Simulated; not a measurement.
# TaS2: energy over volume and cell shape

How does the energy of TaS2 (P6_3/mmc, No. 194; 6 atoms in the cell) change over two coordinates at once? A grid of runs gives the map.

Computed with an electronic-structure code (DFT PBE+D3(BJ), scalar-relativistic, plane waves, PAW, unless a step's input says otherwise).

13 further runs of the same task are left out: 13 set aside as unsound or not needed.

**The experiment to reproduce.**

From a printed reference work, data compilation, for a bulk crystal of TaS2: lattice constant a 3.315 Å.

The runs below are set against these values where they give the same quantity.

**1. The system as given**

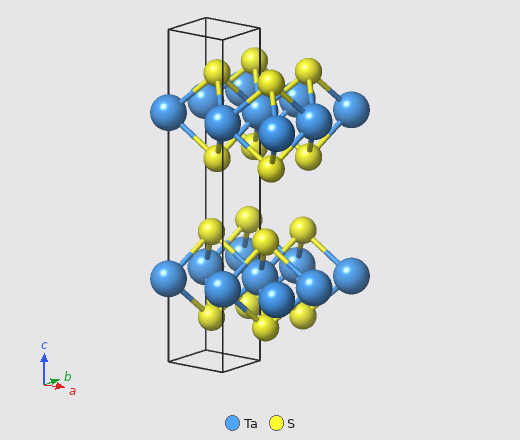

Start, viewed slightly off an axis; tantalum blue, sulfur yellow. 2×2×1 cells are drawn. Atoms on the faces are drawn again on the opposite ones.

As a file:

```
CELL_PARAMETERS angstrom
3.31400 0.00000 0.00000
-1.65700 2.87001 0.00000
0.00000 0.00000 12.09700
ATOMIC_POSITIONS crystal
Ta 0.00000 0.00000 0.25000
Ta 0.00000 0.00000 0.75000
S 0.33333 0.66667 0.12120
S 0.66667 0.33333 0.62120
S 0.33333 0.66667 0.37880
S 0.66667 0.33333 0.87880
```

The structure comes from the Crystallography Open Database.

**2. Probe: one point at the start**

The input, input.yaml:

```yaml
crystal:
  lattice:
    - [3.3140007846, 0.0, 0.0]
    - [-1.6570003923, 2.8700088676, 0.0]
    - [0.0, 0.0, 12.097]
  atoms:
    - { symbol: Ta, position: [0.0, 0.0, 0.25] }
    - { symbol: Ta, position: [0.0, 0.0, 0.75] }
    - { symbol: S, position: [0.3333333333, 0.6666666667, 0.1212] }
    - { symbol: S, position: [0.6666666667, 0.3333333333, 0.6212] }
    - { symbol: S, position: [0.3333333333, 0.6666666667, 0.3788] }
    - { symbol: S, position: [0.6666666667, 0.3333333333, 0.8788] }
basis:
  ecutwfc: 420
kpoints:
  mp_grid: { grid: [6, 6, 2] }
hamiltonian:
  xc: pbe
  dispersion: d3bj
scf:
  occupations: { method: gaussian, width: 0.1 }
output:
  forces: true
  stress: true
  eigenvalues: true
```

Command:

```
dft run input.yaml --threads 4 --pin off --max-ram 8192MiB --backend cpu --events-out ev --progress --plain --runs-dir out
```

Standard output, cut to the lines that bear on the results:

```text
[...]
SCF converged after 6 iterations
Free energy (F): -23481.483986 eV
[...]
E sigma→0 (E₀):  -23481.469196 eV
Entropy (-TS):   -0.029579 eV (-4.930 meV/atom)
Fermi energy:    9.767921 eV
[...]
--- Forces (eV/Å), atoms counted from 1 ---
  atom   1  Ta     0.00000000    -0.00000000    -0.00000000
  atom   2  Ta     0.00000000     0.00000000     0.00000000
  atom   3  S     -0.00000000    -0.00000000    -0.21478016
  atom   4  S      0.00000000     0.00000000    -0.21478016
  atom   5  S      0.00000000    -0.00000000     0.21478016
  atom   6  S     -0.00000000     0.00000000     0.21478016
[...]
--- Stress (GPa, compression-positive) ---
       -1.015200       0.000000      -0.000000
        0.000000      -1.015200       0.000000
       -0.000000       0.000000       0.306663
  P = ⅓ Tr σ = -0.5746 GPa (-5.746 kbar)
--- Band table (eV; the first three rows and the last of 14) ---
[...]
```

It took 4.7 s on 4 threads of Intel Xeon at 2.50GHz (Skylake/Cascade Lake), shared host; peak memory 0.45 GiB.

Read-out: pressure -0.6 GPa, largest force 0.21 eV/Å, gap on this mesh none (metal). By this gap the next run takes a mesh of 12×12×4.

(Part 1 of 3 ends here.)
